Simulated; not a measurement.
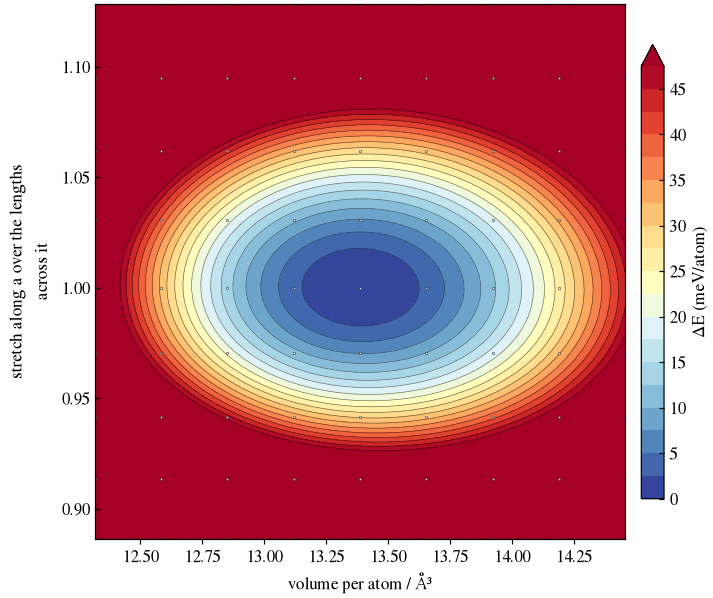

Al₂Ru (Fddd, No. 70; 6 atoms in the cell). The energy is mapped over volume and the cell's shape. Coordinates scanned: (1) volume per atom; (2) stretch along a over the lengths across it, relative to the relaxed cell. Nothing is relaxed (fractional coordinates fixed). The scan uses a 9 × 9 grid. Points are written as (first, second). Energies are in meV/atom, from the lowest grid point. 45 points of the grid have a gap on the k-mesh. All numbers below come from DFT LDA, scalar-relativistic, plane waves, PAW. Settings: cutoff 420 eV, k-mesh 10×10×10, gaussian smearing 0.03 eV, no spin polarisation.

In the figure: filled contours, dots at the grid points, one colour for all values above the top of the scale. Between grid points the surface is interpolated.

Estimate the position of the minimum and the force constants in these coordinates.

The interpolated minimum is at volume per atom ≈ 13.387 Å³, the second coordinate ≈ 1.000. The curvatures there are about 0.53 eV/(Å³)² and 97.5 eV, with a cross term of about 0 eV/Å³ (per cell of 6 atoms). Round the minimum the two coordinates are nearly uncoupled.

PAW datasets: the set soft_1.

Timing: the run behind this (6 atoms in its input) needed 16 min of wall time on 4 threads of Arm Neoverse N1. Command: `dft run input.yaml --threads 4 --pin off --max-ram 8192MiB --backend cpu --events-out ev --progress --plain --runs-dir out`. The host was shared with other jobs. The program was a development build.
